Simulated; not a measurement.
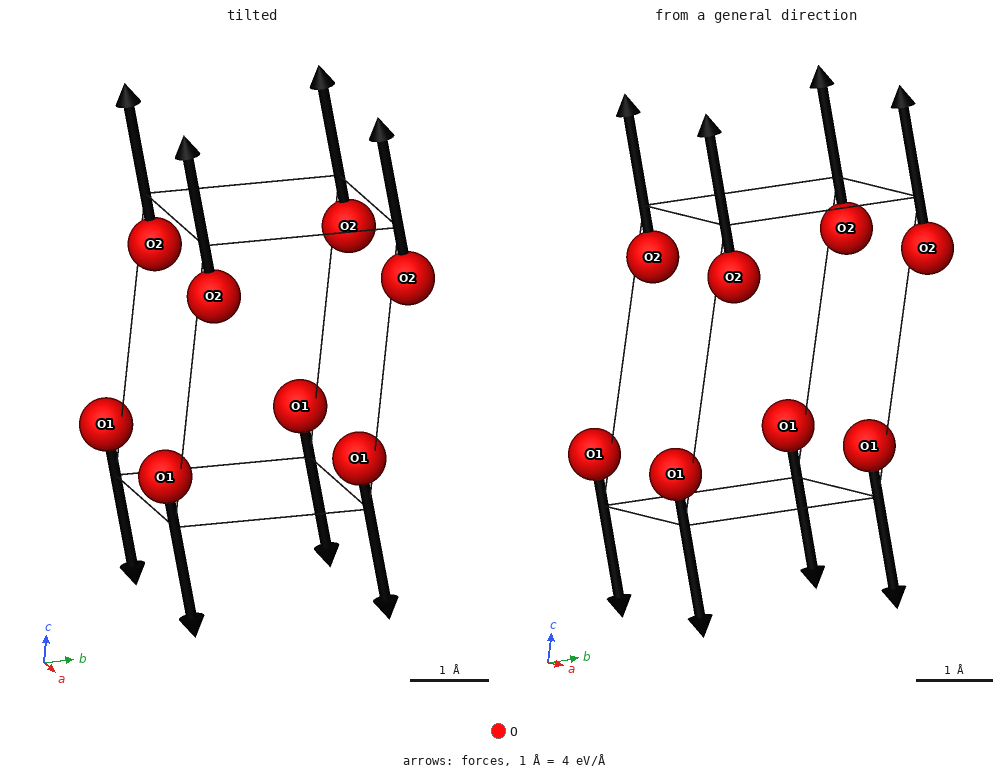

The figure gives a spheres-only picture of the atoms, viewed slightly off an axis and from a general direction. The edges of the cell (the run's own, in a reduced setting) are marked. The arrows are the computed forces on the atoms.

System: O. Run with DFT PBEsol, scalar-relativistic, plane waves, PAW and these settings: plane waves up to 420 eV, k-points about 0.12 Å⁻¹ apart, Gaussian smearing of 0.15 eV, collinear spins.

Q: Is this an equilibrium geometry?

A: No. The atoms still feel forces of up to about 7.6 eV/Å, far above a usual threshold of 0.01 to 0.03 eV/Å.

Q: Which atom feels the largest force?

A: O1 and O2, about 7.6 eV/Å.

The starting point was a structure as deposited in the Crystallography Open Database. The cell was then strained or its atoms displaced on purpose. It was the input of a calculation with the program.

Timing: the PBEsol single point behind this (2 atoms in its input) needed 32 s of wall time on one thread of virtual AMD Turin (Zen 5), with a peak memory of 0.83 GiB. The host was shared, and the program was a development build.
